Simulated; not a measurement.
Geometry relaxation of Ta$_{4}$C$_{5}$ (part 1 of 3)

- system: Ta$_{4}$C$_{5}$ (slab, 9 atoms in the cell)
- method: DFT PBEsol, scalar-relativistic, plane waves, PAW, no spin polarisation

The structure derives from an entry of the Crystallography Open Database. The input holds or restrains some coordinates. It belongs to a series of runs on one base structure; here: C put at a bridge C-Ta site.

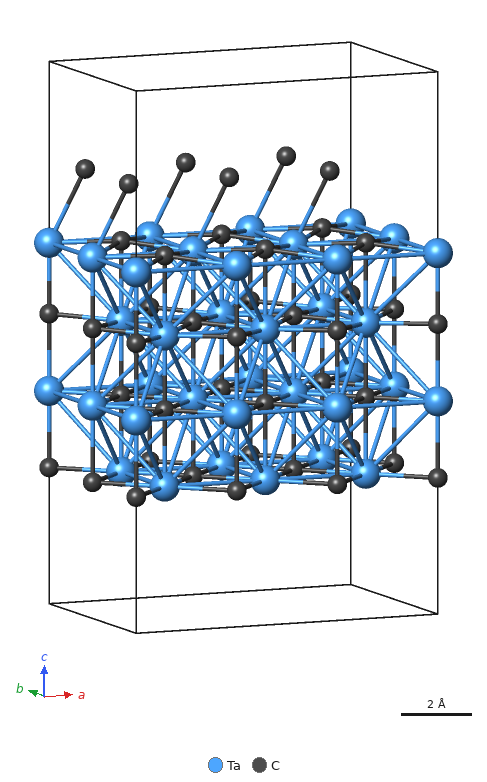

**Figure 1.** The starting structure (ball-and-stick view of the 3 × 2 repeat of the cell, with the vacuum cut short, seen slightly off an axis). An atom can appear more than once, as a periodic image.

Summary

```json
{"quantity": "outcome", "value": "converged under the restraints of the input"}
{"quantity": "electrons treated", "value": "72"}
{"quantity": "free energy", "value": "−40459.9335 eV"}
{"quantity": "work function, top face", "value": "6.50 eV"}
{"quantity": "work function, bottom face", "value": "3.45 eV"}
{"quantity": "Fermi energy", "value": "4.014 eV"}
{"quantity": "gap on the k-point mesh", "value": "none (metallic)"}
{"quantity": "final volume", "value": "252.88 Å³"}
{"quantity": "work function (upper face)", "value": "6.50 eV"}
{"quantity": "largest force (length of the vector) at the end, held atoms and coordinates included", "value": "2.880 eV/Å"}
{"quantity": "hardware", "value": "1 thread of AMD EPYC (Zen 3), 32 GiB of memory available, shared host"}
{"quantity": "wall time", "value": "10 min"}
{"quantity": "peak memory", "value": "0.59 GiB"}
```

Remarks

Warnings of the run: the exchange-correlation potential is rough where the density is thin. Spin–orbit coupling is left out, which matters for Ta.

Input file
```yaml
crystal:
  lattice:
    - [3.1393032033, 0.0, 0.0]
    - [0.0, 3.1393032033, 0.0]
    - [0.0, 0.0, 25.6594677497]
  atoms:
    - { symbol: Ta, position: [0.5, 0.5, 0.3312617425] }
    - { symbol: C, position: [0.0, 0.0, 0.3312617425] }
    - { symbol: Ta, position: [0.0, 0.0, 0.417772601] }
    - { symbol: C, position: [0.5, 0.5, 0.417772601] }
    - { symbol: Ta, position: [0.5, 0.5, 0.501671806] }
    - { symbol: C, position: [0.0, 0.0, 0.5049817358] }
    - { symbol: Ta, position: [0.0, 0.0, 0.585028824] }
    - { symbol: C, position: [0.5, 0.5, 0.5919529002] }
    - { symbol: C, position: [0.25, 0.75, 0.6706762791] }
basis:
  ecutwfc: 420
kpoints:
  mp_grid: { grid: [9, 9, 1] }
hamiltonian:
  xc: pbesol
scf:
  occupations: { method: gaussian, width: 0.1 }
output:
  forces: true
  eigenvalues: true
  write_density: true
  write_potential: true
  elf: true
  volumetric_format: npy
relax:
  adjacent_minimum: "off"
  f_tol: 0.03
  max_steps: 70
  constraints: [{ sites: [0, 1, 2, 3] }]
efield:
  axis: 3
  dipole_correction: true
  ramp_width: 0.04
```

Run as:
```bash
dft run input.yaml --threads 1 --pin off --max-ram 2560MiB --backend cpu --events-out ev --progress --plain --runs-dir out
```

Output
```
Engine: dft, x86_64-unknown-linux-gnu
Pseudopotentials: kind: paw
Pseudopotential: Ta, paw, valence charge 13, recommended cutoff 420 eV (normal), Ta.paw
Pseudopotential: C, paw, valence charge 4, recommended cutoff 420 eV (normal), C.paw
Functional definition: PBEsol
  exchange = pbesol_x
  correlation = pbesol_c
Crystal: 9 atoms, lattice volume = 252.880 Å³
Basis set: ecut = 420 eV, 4997 PW (Γ), exchange–correlation on 48×48×360 points (8 copies of the dense FFT grid, shifted against one another)
Bands: 45, of which v1, the nominal top of the filled ones, is band 36 counted from 1 (35 counted from 0)
Symmetry: 2 space group operations
Space group: Cm (ITA 8), of the structure as read, at distance tolerance 6.3e-5 Å
k-points: 25 of 81 (time reversal used)
Non-local potential: Ta, projectors of the file, l = 0: 3, l = 1: 2, l = 2: 2, l = 3: 1
Non-local potential: C, projectors of the file, l = 0: 2, l = 1: 2, l = 2: 1
PAW form: soft (Blöchl's): semilocal exchange-correlation on the pseudo side does not see the compensation charge
PAW frozen core: Ta, regenerated for the run's functional, and the local potential with it (the file was generated under x = pbe(κ = 0.804, μ = 0.2195149727645171), c = pbe(β = 0.06672455060314922))
PAW frozen core: C, regenerated for the run's functional, and the local potential with it (the file was generated under x = pbe(κ = 0.804, μ = 0.2195149727645171), c = pbe(β = 0.06672455060314922))
PAW one-centre angular grid: Ta, 590 points (default); XC on 64 Gauss nodes
PAW one-centre angular grid: C, 110 points (default); XC on 64 Gauss nodes
Initial density: superposition of atomic densities (neutral atoms: chi_scale 0, normalization atom), corrected by the library's trained network
Initial wavefunctions: pseudopotential atomic-orbital guess
Functional: x = pbesol(κ = 0.804, μ = 0.12345679012345678), c = pbesol(β = 0.046)
SCF iter   1: F=—  HF=-40456.618076 eV  |F-HF|=—  |Δ(HF+E_count)|=         —  Δρ=8.55e-3  dr2=7.50e-1  ethr=1.77e-3  p=-0.140 e·Å  D=-1.00e-1 V/Å  ΔV_dip=2.58 eV  dr2_dipole=2.14e-2  V_vac-E_F(+/−)=6.49/3.91 eV  ⟨swp⟩=9.0  Hψ=5846  notcnv=0
efield: sawtooth ramp at fractional position 0.9810 (placed from the atoms, in the widest stretch of the axis that holds none; the zero of the levels goes with the place), width 0.0400; the density the first Hamiltonian is built on has a dipole p = -0.140 e·Å; the dipole correction subtracts the counter field D = -1.00e-1 V/Å, which shifts the + side's vacuum level by +2.58 eV against the − side's; the planar-averaged density in the ramp window peaks in size at 2.1e-5 e/Å³
preconditioner: auto → LDOS  [metal: Δε(μ)=0.015 eV  Ē_g=7.517 eV  σ=0.100 eV  W_gap=0.08  n_scr=46 (ndim 8)  ℏωp=14.8 eV  f_vac=0.535  D(μ)=4.18/eV (n_scr^D=14)  β→1.0]
SCF iter   2: F=—  HF=-40456.576183 eV  |F-HF|=—  |Δ(HF+E_count)|=   4.19e-2  Δρ=6.54e-3  dr2=1.31e-1  ethr=1.04e-3  p=-0.145 e·Å  D=-1.03e-1 V/Å  ΔV_dip=2.65 eV  dr2_dipole=3.19e-4  V_vac-E_F(+/−)=6.27/3.61 eV  ⟨swp⟩=2.2  Hψ=1943  notcnv=0  defer=73
SCF iter   3: F=—  HF=-40456.551037 eV  |F-HF|=—  |Δ(HF+E_count)|=   2.51e-2  Δρ=1.82e-3  dr2=1.95e-2  ethr=1.82e-4  p=-0.152 e·Å  D=-1.09e-1 V/Å  ΔV_dip=2.79 eV  dr2_dipole=1.26e-6  V_vac-E_F(+/−)=6.33/3.54 eV  ⟨swp⟩=2.3  Hψ=1711  notcnv=0  defer=73
SCF iter   4: F=—  HF=-40456.548793 eV  |F-HF|=—  |Δ(HF+E_count)|=   2.24e-3  Δρ=3.79e-4  dr2=1.24e-3  ethr=2.71e-5  p=-0.155 e·Å  D=-1.11e-1 V/Å  ΔV_dip=2.85 eV  dr2_dipole=1.64e-5  V_vac-E_F(+/−)=6.33/3.48 eV  ⟨swp⟩=2.3  Hψ=1584  notcnv=0  defer=55
SCF iter   5: F=—  HF=-40456.548742 eV  |F-HF|=—  |Δ(HF+E_count)|=   5.06e-5  Δρ=1.04e-4  dr2=3.62e-5  ethr=1.73e-6  p=-0.157 e·Å  D=-1.12e-1 V/Å  ΔV_dip=2.89 eV  dr2_dipole=4.52e-6  V_vac-E_F(+/−)=6.33/3.45 eV  ⟨swp⟩=2.3  Hψ=1554  notcnv=0  defer=55
SCF iter   6: F=-40456.548752 eV  HF=-40456.548755 eV  |F-HF|=3.36e-6  |Δ(HF+E_count)|=   1.28e-5  Δρ=3.69e-5  dr2=9.18e-6  ethr=3.12e-8  p=-0.158 e·Å  D=-1.13e-1 V/Å  ΔV_dip=2.90 eV  dr2_dipole=5.63e-7  V_vac-E_F(+/−)=6.34/3.44 eV  ⟨swp⟩=26.9  Hψ=14819  notcnv=0
SCF 1 converged in 6 iterations: F = -40456.548752 eV  dr2 = 9.18e-6
  Residual-converged pass: ⟨swp⟩=1.1  Hψ=1233  notcnv=0  max |occ|·‖R‖ = 7.1e-9 eV (tolerance 1.0e-8 eV)  dr2=9.18e-6  dr2_onsite=4.09e-8  max |Δocc| = 5.0e-11
  greatest PAW one-centre occupation: 1.000 electrons in one spin orbital (limit 2), on the Ta atom at site 4 (counted from 0), in its partial waves of l = 0
relax step   1: F+E_penalty+E_count = -40456.54875156 eV  Δ(F+E_penalty+E_count) = +0.000e0 eV  max|allowed force component| = 3.569e0 eV/Å  Δτ_max = 0.0000 Å  (6 SCF iters, dr2 threshold 2.25e-5 eV, accepted)
Initial density: handed on by an earlier stage of this run
Initial wavefunctions: those handed on with the density
SCF iter   1: F=—  HF=-40457.636488 eV  |F-HF|=—  |Δ(HF+E_count)|=         —  Δρ=1.89e-2  dr2=5.29e0  ethr=3.10e-3  p=-0.158 e·Å  D=-1.13e-1 V/Å  ΔV_dip=2.90 eV  dr2_dipole=1.68e0  V_vac-E_F(+/−)=6.39/3.49 eV  ⟨swp⟩=4.6  Hψ=2538  notcnv=0  defer=77
efield: sawtooth ramp at fractional position 0.9810 (handed on by an earlier solve), width 0.0400; the density the first Hamiltonian is built on has a dipole p = -0.158 e·Å; the dipole correction subtracts the counter field D = -1.13e-1 V/Å, which shifts the + side's vacuum level by +2.90 eV against the − side's; the planar-averaged density in the ramp window peaks in size at 1.6e-6 e/Å³
preconditioner: auto → LDOS  [metal: Δε(μ)=0.058 eV  Ē_g=7.622 eV  σ=0.100 eV  W_gap=0.32  n_scr=46 (ndim 8)  ℏωp=14.8 eV  f_vac=0.540  D(μ)=4.08/eV (n_scr^D=12)  β→1.0]
SCF iter   2: F=—  HF=-40457.460850 eV  |F-HF|=—  |Δ(HF+E_count)|=   1.76e-1  Δρ=7.06e-3  dr2=1.94e-1  ethr=3.10e-3  p=-0.192 e·Å  D=-1.38e-1 V/Å  ΔV_dip=3.53 eV  dr2_dipole=1.68e-5  V_vac-E_F(+/−)=6.96/3.42 eV  ⟨swp⟩=2.3  Hψ=1562  notcnv=0  defer=77
SCF iter   3: F=—  HF=-40457.436959 eV  |F-HF|=—  |Δ(HF+E_count)|=   2.39e-2  Δρ=2.28e-3  dr2=3.55e-2  ethr=2.70e-4  p=-0.177 e·Å  D=-1.26e-1 V/Å  ΔV_dip=3.24 eV  dr2_dipole=6.06e-3  V_vac-E_F(+/−)=6.65/3.41 eV  ⟨swp⟩=3.0  Hψ=1975  notcnv=0  defer=77
SCF iter   4: F=—  HF=-40457.433553 eV  |F-HF|=—  |Δ(HF+E_count)|=   3.41e-3  Δρ=6.89e-4  dr2=3.97e-3  ethr=4.94e-5  p=-0.180 e·Å  D=-1.29e-1 V/Å  ΔV_dip=3.31 eV  dr2_dipole=8.35e-4  V_vac-E_F(+/−)=6.71/3.40 eV  ⟨swp⟩=2.0  Hψ=1324  notcnv=0  defer=77
SCF iter   5: F=—  HF=-40457.433498 eV  |F-HF|=—  |Δ(HF+E_count)|=   5.58e-5  Δρ=1.67e-4  dr2=2.27e-4  ethr=5.52e-6  p=-0.181 e·Å  D=-1.29e-1 V/Å  ΔV_dip=3.32 eV  dr2_dipole=6.01e-5  V_vac-E_F(+/−)=6.71/3.40 eV  ⟨swp⟩=2.0  Hψ=1618  notcnv=0  defer=77
SCF iter   6: F=-40457.433445 eV  HF=-40457.433471 eV  |F-HF|=2.56e-5  |Δ(HF+E_count)|=   2.66e-5  Δρ=5.18e-5  dr2=2.39e-5  ethr=1.39e-7  p=-0.181 e·Å  D=-1.29e-1 V/Å  ΔV_dip=3.32 eV  dr2_dipole=6.75e-6  V_vac-E_F(+/−)=6.72/3.40 eV  ⟨swp⟩=27.5  Hψ=14694  notcnv=0
SCF 2 converged in 6 iterations: F = -40457.433445 eV  dr2 = 2.39e-5
[... from here on the iterations of each SCF are left out, up to the last one ...]
relax step   2: F+E_penalty+E_count = -40457.43344542 eV  Δ(F+E_penalty+E_count) = -8.847e-1 eV  max|allowed force component| = 2.543e0 eV/Å  Δτ_max = 0.1949 Å  (6 SCF iters, dr2 threshold 1.00e-4 eV, accepted)
efield: sawtooth ramp at fractional position 0.9810 (handed on by an earlier solve), width 0.0400; the density the first Hamiltonian is built on has a dipole p = -0.181 e·Å; the dipole correction subtracts the counter field D = -1.29e-1 V/Å, which shifts the + side's vacuum level by +3.32 eV against the − side's; the planar-averaged density in the ramp window peaks in size at 1.2e-6 e/Å³
preconditioner: auto → LDOS  [metal: Δε(μ)=0.050 eV  Ē_g=7.774 eV  σ=0.100 eV  W_gap=0.27  n_scr=46 (ndim 8)  ℏωp=14.8 eV  f_vac=0.547  D(μ)=2.94/eV (n_scr^D=10)  β→1.0]
SCF 3 converged in 6 iterations: F = -40458.184701 eV  dr2 = 2.00e-5
relax step   3: F+E_penalty+E_count = -40458.18470095 eV  Δ(F+E_penalty+E_count) = -7.513e-1 eV  max|allowed force component| = 2.259e0 eV/Å  Δτ_max = 0.1953 Å  (6 SCF iters, dr2 threshold 1.00e-4 eV, accepted)
efield: sawtooth ramp at fractional position 0.9810 (handed on by an earlier solve), width 0.0400; the density the first Hamiltonian is built on has a dipole p = -0.200 e·Å; the dipole correction subtracts the counter field D = -1.43e-1 V/Å, which shifts the + side's vacuum level by +3.67 eV against the − side's; the planar-averaged density in the ramp window peaks in size at 1.7e-6 e/Å³
preconditioner: auto → LDOS  [metal: Δε(μ)=0.010 eV  Ē_g=7.911 eV  σ=0.100 eV  W_gap=0.06  n_scr=46 (ndim 8)  ℏωp=14.8 eV  f_vac=0.552  D(μ)=3.49/eV (n_scr^D=12)  β→1.0]
SCF 4 converged in 6 iterations: F = -40458.988303 eV  dr2 = 5.62e-6
relax step   4: F+E_penalty+E_count = -40458.98830291 eV  Δ(F+E_penalty+E_count) = -8.036e-1 eV  max|allowed force component| = 2.435e0 eV/Å  Δτ_max = 0.1965 Å  (6 SCF iters, dr2 threshold 1.00e-4 eV, accepted)
efield: sawtooth ramp at fractional position 0.9810 (handed on by an earlier solve), width 0.0400; the density the first Hamiltonian is built on has a dipole p = -0.211 e·Å; the dipole correction subtracts the counter field D = -1.51e-1 V/Å, which shifts the + side's vacuum level by +3.87 eV against the − side's; the planar-averaged density in the ramp window peaks in size at 3.5e-6 e/Å³
preconditioner: auto → LDOS  [metal: Δε(μ)=0.085 eV  Ē_g=8.094 eV  σ=0.100 eV  W_gap=0.42  n_scr=46 (ndim 8)  ℏωp=14.8 eV  f_vac=0.557  D(μ)=2.37/eV (n_scr^D=10)  β→1.0]
SCF 5 converged in 5 iterations: F = -40459.466954 eV  dr2 = 6.59e-5
relax step   5: F+E_penalty+E_count = -40459.46695356 eV  Δ(F+E_penalty+E_count) = -4.787e-1 eV  max|allowed force component| = 1.923e0 eV/Å  Δτ_max = 0.1952 Å  (5 SCF iters, dr2 threshold 1.00e-4 eV, accepted)
efield: sawtooth ramp at fractional position 0.9810 (handed on by an earlier solve), width 0.0400; the density the first Hamiltonian is built on has a dipole p = -0.207 e·Å; the dipole correction subtracts the counter field D = -1.48e-1 V/Å, which shifts the + side's vacuum level by +3.81 eV against the − side's; the planar-averaged density in the ramp window peaks in size at 6.6e-6 e/Å³
preconditioner: auto → LDOS  [metal: Δε(μ)=0.040 eV  Ē_g=8.084 eV  σ=0.100 eV  W_gap=0.22  n_scr=46 (ndim 8)  ℏωp=14.8 eV  f_vac=0.563  D(μ)=4.20/eV (n_scr^D=14)  β→1.0]
SCF 6 converged in 6 iterations: F = -40459.648979 eV  dr2 = 1.21e-5
relax step   6: F+E_penalty+E_count = -40459.64897889 eV  Δ(F+E_penalty+E_count) = -1.820e-1 eV  max|allowed force component| = 8.732e-1 eV/Å  Δτ_max = 0.1946 Å  (6 SCF iters, dr2 threshold 1.00e-4 eV, accepted)
efield: sawtooth ramp at fractional position 0.9810 (handed on by an earlier solve), width 0.0400; the density the first Hamiltonian is built on has a dipole p = -0.211 e·Å; the dipole correction subtracts the counter field D = -1.51e-1 V/Å, which shifts the + side's vacuum level by +3.87 eV against the − side's; the planar-averaged density in the ramp window peaks in size at 5.2e-6 e/Å³
preconditioner: auto → LDOS  [metal: Δε(μ)=0.040 eV  Ē_g=8.104 eV  σ=0.100 eV  W_gap=0.22  n_scr=46 (ndim 8)  ℏωp=14.8 eV  f_vac=0.561  D(μ)=3.90/eV (n_scr^D=12)  β→1.0]
SCF 7 converged in 5 iterations: F = -40459.754207 eV  dr2 = 2.70e-5
```
